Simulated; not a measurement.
The calculation's input:

```
crystal:
  lattice:
    - [-2.6544993699, 2.6544993699, 5.2077339509]
    - [2.6544993699, -2.6544993699, 5.2077339509]
    - [2.6544993699, 2.6544993699, -5.2077339509]
  atoms:
    - { symbol: Zn, position: [0.25, 0.75, 0.5] }
    - { symbol: Ga, position: [0.0, 0.0, 0.0] }
    - { symbol: Ga, position: [0.75, 0.25, 0.5] }
    - { symbol: S, position: [0.37901346, 0.37046932, 0.50967432] }
    - { symbol: S, position: [0.62953068, 0.139205, 0.00854414] }
    - { symbol: S, position: [0.860795, 0.86933914, 0.49032568] }
    - { symbol: S, position: [0.13066086, 0.62098654, 0.99145586] }
basis:
  ecutwfc: 420
kpoints:
  mp_grid: { grid: [8, 8, 8] }
hamiltonian:
  xc: pbe
scf:
  occupations: { method: gaussian, width: 0.02 }
output:
  forces: true
  stress: true
  eigenvalues: true
  write_density: true
  write_potential: true
  elf: true
  volumetric_format: npy
relax:
  adjacent_minimum: "off"
  f_tol: 0.01
  max_steps: 80
  cell: { stress_tol: 0.05 }
```

Command:

```sh
dft run input.yaml --threads 1 --pin off --max-ram 2560MiB --backend cpu --events-out ev --progress --plain --runs-dir out
```

Below, planes, directions and counts refer to the conventional cell (a = 5.37 Å, b = 5.37 Å, c = 10.51 Å, α = 90.00°, β = 90.00°, γ = 90.00°).

The fields are those of the run's last geometry, not of the input's.

Space group I-4; a cell that goes back to a database of computed crystals (as listed there, or changed since), not necessarily the ambient phase; started from the database_82 prototype, which need not be the ambient phase.

Method: DFT PBE, scalar-relativistic, plane waves, PAW.

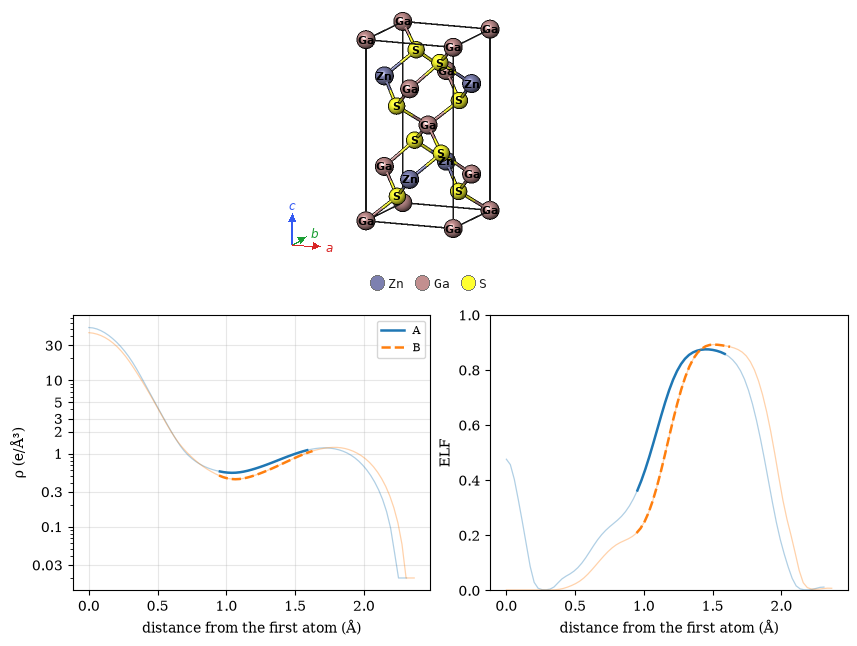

ZnGa2S4. Valence pseudo-density and electron localisation function along straight lines between neighbouring atoms. Thin, pale parts lie inside the atomic spheres. The structure is drawn too.

Core electrons are frozen (PAW), and the valence fields are smoothed inside the atomic spheres.

Q: Which curve belongs to which contact (Ga–S and Zn–S)? The first atom named is at distance zero.

A: Curve A: Ga–S (2.31 Å): the density is about 0.58 e/Å³ at the midpoint; the ELF peaks at about 0.90 in the valence shell of S, 0.9 Å from its nucleus, and is about 0.70 at the midpoint. Curve B: Zn–S (2.37 Å): ρ at the midpoint is about 0.49 e/Å³; the ELF peaks at about 0.90 in the valence shell of S, 0.9 Å from its nucleus, and is about 0.55 at the midpoint.

Cost: the PBE cell relaxation behind this (7 atoms in its input) took 4.4 min (wall time) on one thread of Arm Neoverse V1, with a peak memory of 0.64 GiB. The host was shared, and the program was a development build.
